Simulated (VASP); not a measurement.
System: rutile TiO₂, space group P4_2/mnm (No. 136), 6 atoms in the cell.

Space group P4_2/mnm (No. 136). a = 4.588 Å, b = 4.588 Å, c = 2.958 Å, α = 90.00°, β = 90.00°, γ = 90.00°
| atom | site | symmetry | x | y | z |
| --- | --- | --- | --- | --- | --- |
| Ti | 2a | m.mm | 0.0000 | 0.0000 | 0.0000 |
| O | 4f | m.2m | 0.3043 | 0.3043 | 0.0000 |

Method: r2SCAN+rVV10, VASP PAW PBE potentials, release 64 (Ti_sv, O), no spin polarisation, no spin-orbit coupling, 6×6×10 k mesh, 520 eV cutoff, Gaussian smearing of 0.03 eV (VASP 6.6.1).

Predict the main features of the density of states.

There is a gap; over the k points computed it is 2.21 eV (direct to within 0.02 eV). Within the window shown, the tallest peak of the filled states lies 4.5 eV under the valence-band top, at about 6.6 states per eV and cell.

The PAW data sets were made with another functional. LDA, GGA and most meta-GGA functionals understate gaps. The cell was derived from a database entry in an earlier step, so it needn't be the measured one.

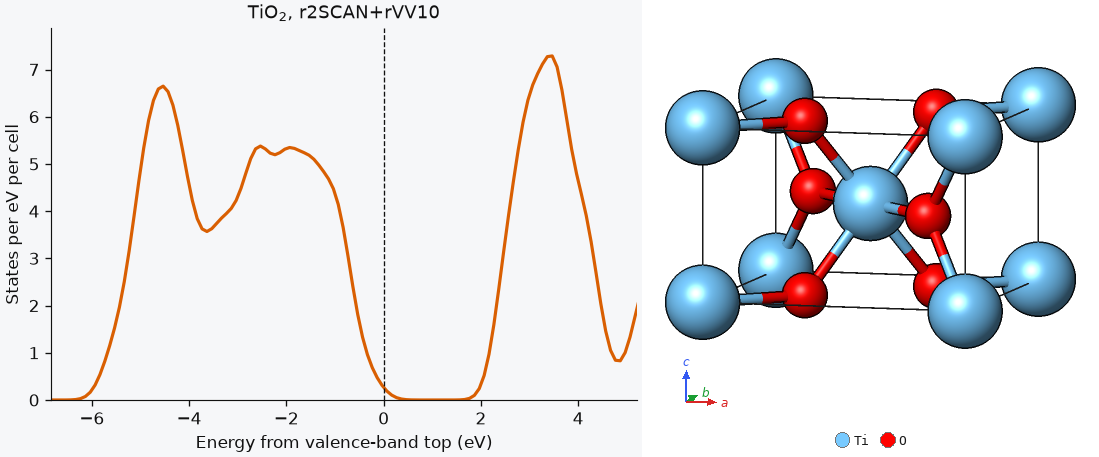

Density of states, beside the structure. Energies are counted from the top of the valence band. The DOS curve is built from the levels of the k mesh with Gaussians 0.55 eV wide, which also blur the band edges; ripples of that width can come from the mesh.

The VASP run behind this (6 atoms in its input) took 6.6 min of wall time on 2 MPI ranks of Intel Xeon Platinum 8488C (Sapphire Rapids). Launch command: `mpirun -np 2 vasp_std > vasp.out`. The host was shared with other jobs, which can slow a run.
